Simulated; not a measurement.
Read the following structure.

```
Mo S
1.0
     3.14947    5.45504   -6.64516
     3.14947   -5.45504   -6.64516
    -6.29894    0.00000   -6.64516
Mo S
13 24
Direct
  0.50341 0.49968 0.00074
  0.16698 0.16326 0.66593
  0.33333 0.83952 0.82715
  0.33333 0.33333 0.33333
  0.82715 0.33333 0.83952
  0.49968 0.00074 0.50341
  0.16326 0.66593 0.16698
  0.98988 0.98988 0.98988
  0.67678 0.67678 0.67678
  0.00074 0.50341 0.49968
  0.66593 0.16698 0.16326
  0.83952 0.82715 0.33333
  0.83333 0.83333 0.83333
  0.43392 0.59386 0.75281
  0.08678 0.25697 0.42113
  0.25633 0.92026 0.58423
  0.25697 0.42113 0.08678
  0.75281 0.43392 0.59386
  0.42113 0.08678 0.25697
  0.08712 0.73901 0.90982
  0.90982 0.08712 0.73901
  0.59386 0.75281 0.43392
  0.92026 0.58423 0.25633
  0.58423 0.25633 0.92026
  0.73901 0.90982 0.08712
  0.24553 0.40969 0.57988
  0.91386 0.07281 0.23275
  0.08244 0.74641 0.41034
  0.07281 0.23275 0.91386
  0.57988 0.24553 0.40969
  0.23275 0.91386 0.07281
  0.92766 0.57955 0.75685
  0.75685 0.92766 0.57955
  0.40969 0.57988 0.24553
  0.74641 0.41034 0.08244
  0.41034 0.08244 0.74641
  0.57955 0.75685 0.92766
```

**What would you see if this were drawn?**

The solid is Mo13S24. The lattice is rhombohedral (trigonal R) and the space group R32 (No. 155). Cell content 13 Mo, 24 S; Z = 1. Mo sits among six S in a trigonal prismatic arrangement at 2.38 to 2.51 Å. Some metal-metal contacts may not be counted. With all contacts inside bonding distance counted, the coordination numbers are S 3 to 4 (mean 3.2). Some metal-metal contacts may not be counted. The bonds build a three-dimensional framework.

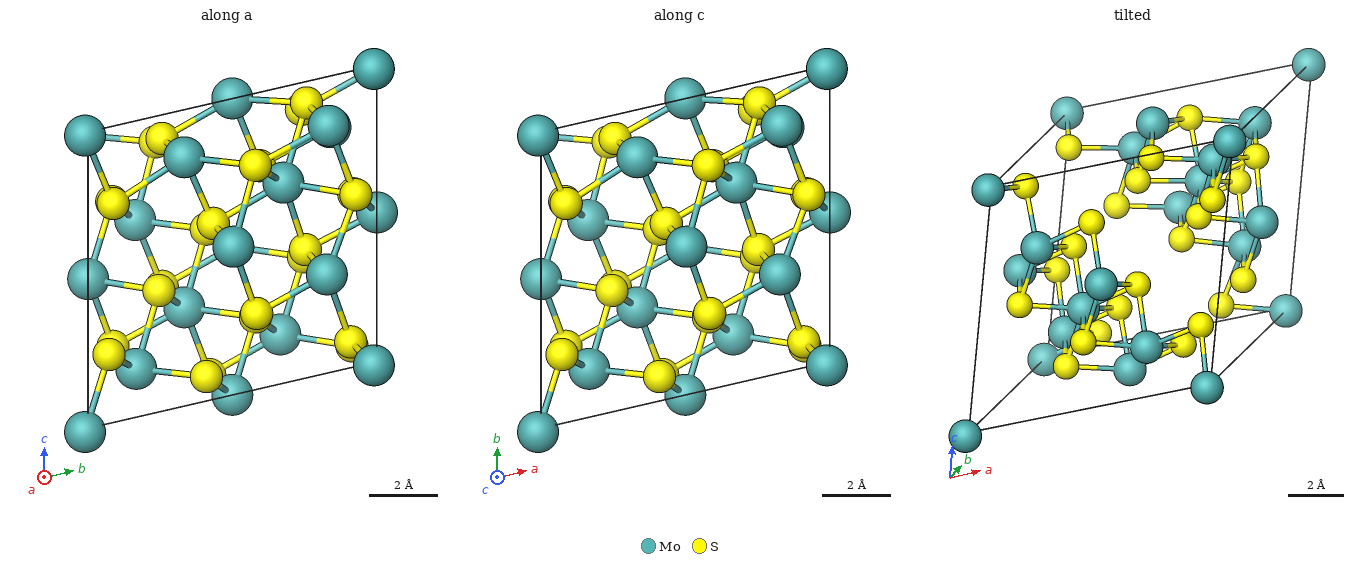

The image is a ball-and-stick drawing of a crystal, viewed along the a axis, along the c axis and slightly off an axis. The outline marks the simulation cell. Colours: molybdenum teal, sulfur yellow.

The initial geometry was a structure listed in the Materials Project, repeated into a supercell with a point defect put in. The atoms were relaxed in a fixed cell with the program, DFT PBE+D3(BJ), scalar-relativistic, plane waves, PAW.

Run time: the PBE+D3(BJ) relaxation behind this (37 atoms in its input) took 41 s (wall time) on 4 threads of Intel Xeon Platinum 8488C (Sapphire Rapids), with a peak memory of 2.8 GiB. Launch command: `dft run input.yaml --threads 4 --pin off --max-ram 10240MiB --backend cpu --events-out ev --progress --plain --runs-dir out`. The host was shared, and the program was a development build.
